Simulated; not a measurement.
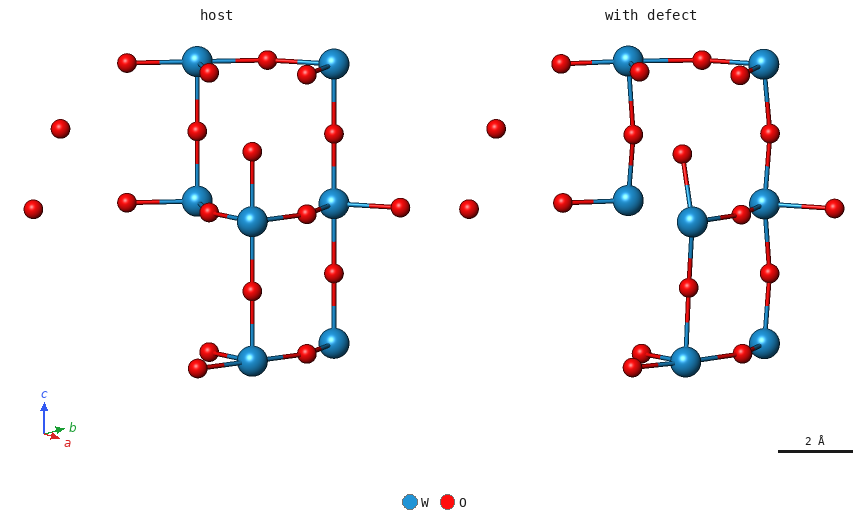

Left: perfect WO3. Right: the same region with one point defect, after relaxing the atoms in a supercell of 36 sites. Style: ball-and-stick. Shown: the atoms within 6.0 Å of one point, in a slice 4.2 Å thick across the line of sight, slightly off an axis.

Method: DFT PBE+U, scalar-relativistic, plane waves, PAW. Settings: plane-wave cutoff 420 eV; k-point mesh 2 × 2 × 2; occupations gaussian; smearing width 0.01 eV; mesh shifted by (0.5, 0.5, 0.5); U W 6.2 eV; no spin polarisation. The cell is small and the k-mesh coarse, so the numbers are rough. The axes drawn are those of the host's conventional cell.

Which defect is it?

An oxygen atom is taken out (a vacancy).

The charge state of the cell is 0.

What does the relaxation do around it?

Around the empty O site the host had 2 W at 1.92 Å; after relaxation the nearest atoms are 2 W at 2.23 Å, 4 O at 2.45 to 2.66 Å. Of the host's atoms, a tungsten atom moves furthest from its site, by 0.31 Å. Relaxing the atoms from the host's sites lowers the energy by 2.17 eV. At a tolerance of 0.02 Å the relaxed supercell has space group C2.

Wall time of the runs, where recorded: PBE+U single point (36 atoms), 5.3 s on 4 threads of AMD EPYC 7R43 (Zen 3); PBE+U relaxation (35 atoms), 5.1 min on 4 threads of Arm Neoverse V2. This isn't a like-for-like benchmark. The machines were shared, so the times are rough. The program was a development build.
